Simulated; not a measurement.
System: K$_{2}$AgBiI$_{6}$.

The calculation's input:

```
crystal:
  lattice:
    - [0.0, 5.9416080816, 5.9416080816]
    - [5.9416080816, 0.0, 5.9416080816]
    - [5.9416080816, 5.9416080816, 0.0]
  atoms:
    - { symbol: K, position: [0.75, 0.75, 0.75] }
    - { symbol: K, position: [0.25, 0.25, 0.25] }
    - { symbol: Ag, position: [0.5, 0.5, 0.5] }
    - { symbol: Bi, position: [0.0, 0.0, 0.0] }
    - { symbol: I, position: [0.7443369619, 0.2556630381, 0.2556630381] }
    - { symbol: I, position: [0.2556630381, 0.2556630381, 0.7443369619] }
    - { symbol: I, position: [0.2556630381, 0.7443369619, 0.7443369619] }
    - { symbol: I, position: [0.2556630381, 0.7443369619, 0.2556630381] }
    - { symbol: I, position: [0.7443369619, 0.2556630381, 0.7443369619] }
    - { symbol: I, position: [0.7443369619, 0.7443369619, 0.2556630381] }
basis:
  ecutwfc: 420
kpoints:
  mp_grid: { grid: [6, 6, 6] }
hamiltonian:
  xc: pbesol
scf:
  occupations: { method: gaussian, width: 0.05 }
output:
  forces: true
  stress: true
  eigenvalues: true
  write_density: true
  write_potential: true
  elf: true
  volumetric_format: npy
```

Run with:

```sh
dft run input.yaml --threads 2 --pin off --max-ram 5120MiB --backend cpu --events-out ev --progress --plain --runs-dir out
```

Below, planes, directions and counts refer to the conventional cell (a = 11.88 Å, b = 11.88 Å, c = 11.88 Å, α = 90.00°, β = 90.00°, γ = 90.00°).

Space group Fm-3m; a structure from a database of computed crystals, not necessarily the ambient phase.

Theory: DFT PBEsol, scalar-relativistic, plane waves, PAW.

> Predict the valence pseudo-density and electron localisation function between the atoms.

Ag–I (2.90 Å): the density is about 0.27 e/Å³ at the midpoint; the ELF is about 0.30 at the midpoint and 0.15 at its lowest between the atoms.
Bi–I (3.04 Å): ρ at the midpoint is about 0.28 e/Å³; the ELF is about 0.40 at the midpoint.
K–I (4.20 Å): ρ at the midpoint is about 0.03 e/Å³, with its minimum of 0.02 e/Å³ about 1.7 Å from K; the ELF peaks at about 0.80 in the valence shell of I, 1.4 Å from its nucleus, and drops to about 0 between the two atoms; a largely ionic contact.

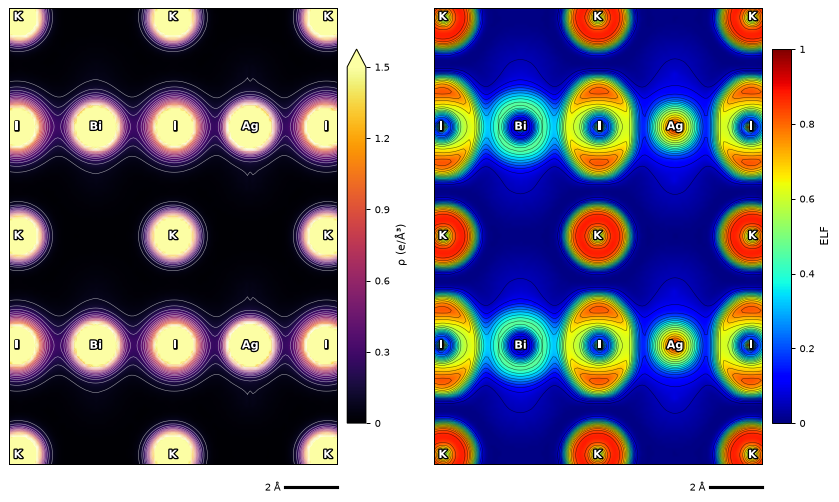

Computed valence pseudo-density and electron localisation function on the (110) plane of the conventional cell, in this order. 

In a PAW calculation such maps are meaningful between the atoms, not at the nuclei.

Run time: the PBEsol single point behind this (10 atoms in its input) took 22 s on 2 threads of Arm Neoverse V2, with a peak memory of 1.1 GiB. The host was shared, and the program was a development build.
